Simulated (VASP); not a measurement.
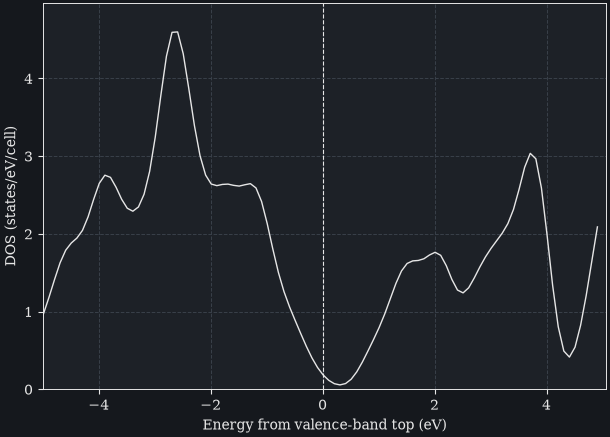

Density of states. Energies are counted from the top of the valence band. The DOS curve is built from the levels of the k mesh with Gaussians 0.55 eV wide, which also blur the band edges; ripples of that width can come from the mesh.

The material is CdI2-type HfS2, space group P-3m1 (No. 164), 3 atoms in the cell; a = 3.599 Å, c = 5.765 Å (hexagonal axes).

Computed with VASP: LDA, VASP PAW LDA potentials, release 64 (Hf_pv, S), no spin polarisation, no spin-orbit coupling, 9×9×5 k mesh, 520 eV cutoff, Gaussian smearing of 0.03 eV.

> Is there a gap at the Fermi level, and how wide?

There is a gap; over the k points computed it is 0.71 eV (indirect; the smallest direct gap on the k mesh is 1.69 eV).

> Where is the tallest peak of the filled states in the window?

Within the window shown, the tallest peak of the filled states lies 2.6 eV under the valence-band top, at about 4.6 states per eV and cell.

Spin-orbit coupling is left out, which matters for Hf. LDA, GGA and most meta-GGA functionals understate gaps. The cell is at −3 GPa in this functional. The cell was derived from a database entry in an earlier step, so it needn't be the measured one.

Cost: the LDA band structure behind this (3 atoms in its input) took 81 s on 2 MPI ranks of Intel Xeon Platinum 8375C (Ice Lake). The command was `mpirun -np 2 vasp_std > vasp.out`. The host was shared with other jobs.
